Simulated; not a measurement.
System: ZnO, space group P6_3mc (No. 186).

The given structure:
```
Zn O
1.0
     3.24940    0.00000    0.00000
    -1.62470    2.81410    0.00000
     0.00000    0.00000    5.20380
Zn O
2 2
Direct
  0.33333 0.66667 0.00000
  0.66667 0.33333 0.50000
  0.33333 0.66667 0.38210
  0.66667 0.33333 0.88210
```

One of the inputs:
```
crystal:
  lattice:
    - [3.2709185479, 0.0, 0.0]
    - [-1.6354592739, 2.8326985562, 0.0]
    - [0.0, 0.0, 5.238263256]
  atoms:
    - { symbol: Zn, position: [0.3333333333, 0.6666666667, 0.0] }
    - { symbol: Zn, position: [0.6666666667, 0.3333333333, 0.5] }
    - { symbol: O, position: [0.3333333333, 0.6666666667, 0.3821] }
    - { symbol: O, position: [0.6666666667, 0.3333333333, 0.8821] }
kpoints:
  mp_grid: { grid: [8, 8, 5] }
  band_path:
    path:
      - [0.0, 0.0, 0.0]
      - [0.5, 0.0, 0.0]
      - [0.3333333333, 0.3333333333, 0.0]
      - [0.0, 0.0, 0.0]
      - [0.0, 0.0, 0.5]
      - [0.5, 0.0, 0.5]
      - [0.3333333333, 0.3333333333, 0.5]
      - [0.0, 0.0, 0.5]
      - [0.5, 0.0, 0.5]
    npoints: 5
scf:
  occupations: { method: fermi_dirac, width: 0.01 }
hamiltonian:
  xc: lda
  pseudopotentials: { kind: all_electron, lapw: { basis_error: 0.0005 } }
output:
  forces: true
  stress: true
  eigenvalues: true
```

Run as:
```bash
dft run input.yaml --threads 1 --pin off --max-ram 4096MiB --backend cpu --events-out ev --progress --plain --runs-dir out
```

Computed with an electronic-structure code: periodic Kohn-Sham DFT of a crystal at fixed atoms, scaled to the stated factor times the given cell; pressure positive in compression, energy less spherical unpolarised free atoms. Level: LDA.

method all-electron LAPW; relativity scalar; k mesh 8×8×5; occupations Fermi–Dirac; smearing width 0.01 eV; basis error target 0.5 (meV/atom); nucleus Gaussian.

V(given) is 11.90 Å³/atom.

Describe the result: the energy less free atoms and pressure against V/V(given). The V/V(given) takes the values 0.96, 0.99, 1.02, 1.06.

The energy less free atoms rises from −5.3107 eV/atom at V/V(given) 0.96 to −5.2513 eV/atom at 1.06. The pressure falls from −1.2 GPa at V/V(given) 0.96 to −13.6 GPa at 1.06.

| V/V(given) | energy less free atoms (eV/atom) | pressure (GPa) |
| --- | --- | --- |
| 0.96 | −5.3107 | −1.2 |
| 0.99 | −5.3029 | −5.7 |
| 1.02 | −5.2858 | −9.5 |
| 1.06 | −5.2513 | −13.6 |

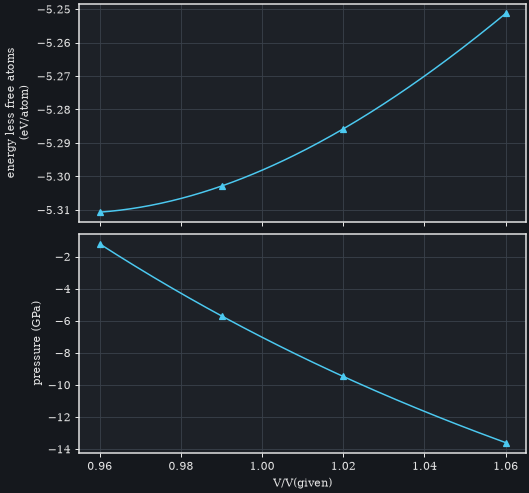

Keep in mind: the volumes run don't bracket the minimum of the energy, so any equilibrium value is extrapolated; the atomic fractions, and in a volume scan the shape, are frozen while scaling, which makes layered, chain and framework solids too stiff.

Timing: 4 timed runs behind this (inputs of 4 atoms) took 18 to 19 s of wall time each, on one thread of AMD EPYC 9R45 (Zen 5). The hosts were shared, and the program was a development build.
